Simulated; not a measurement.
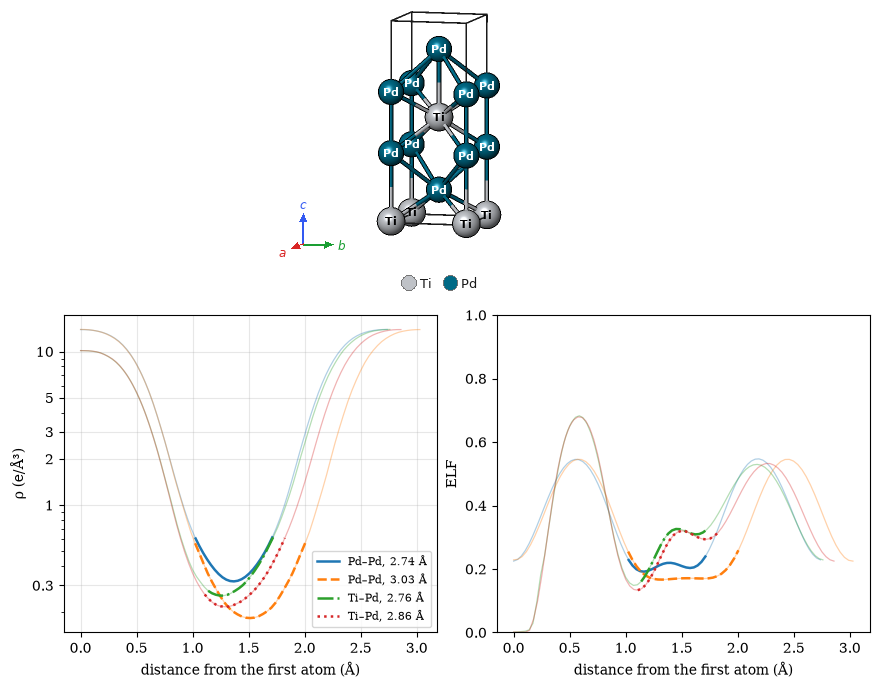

Figure 1: TiPd₂. Valence electron density and ELF along straight lines between neighbouring atoms. Thin, pale parts lie inside the atomic spheres. The structure is drawn too.

Space group I4mm; a structure from a database of computed crystals, not necessarily the ambient phase; changed on purpose from its base cell (strained and moved within a subgroup); not relaxed (largest force 0.3 eV/Å); computed pressure about −21 GPa in this cell; computed without spin polarisation.

Theory: DFT PBEsol, scalar-relativistic, plane waves, PAW.

Core electrons are frozen (PAW), and the valence fields are smoothed inside the atomic spheres.

Question: What can be read from the curves?

Answer: Pd–Pd (2.74 Å): the density is about 0.32 e/Å³ at the midpoint; the ELF is about 0.20 at the midpoint (no shared electron pair shows on this line).
Pd–Pd (3.03 Å): ρ at the midpoint is about 0.18 e/Å³; the ELF is about 0.15 at the midpoint (no shared electron pair shows on this line).
Ti–Pd (2.76 Å): ρ at the midpoint is about 0.28 e/Å³; the ELF is about 0.30 at the midpoint.
Ti–Pd (2.86 Å): ρ at the midpoint is about 0.24 e/Å³; the ELF is about 0.30 at the midpoint.

The PBEsol single point behind this (3 atoms in its input) took 88 s (wall time) on one thread (processor not recorded). Command: `dft run input.yaml --threads 1 --pin off --max-ram 1331MiB --backend cpu --events-out ev --progress --plain --runs-dir out`. The program was a development build.
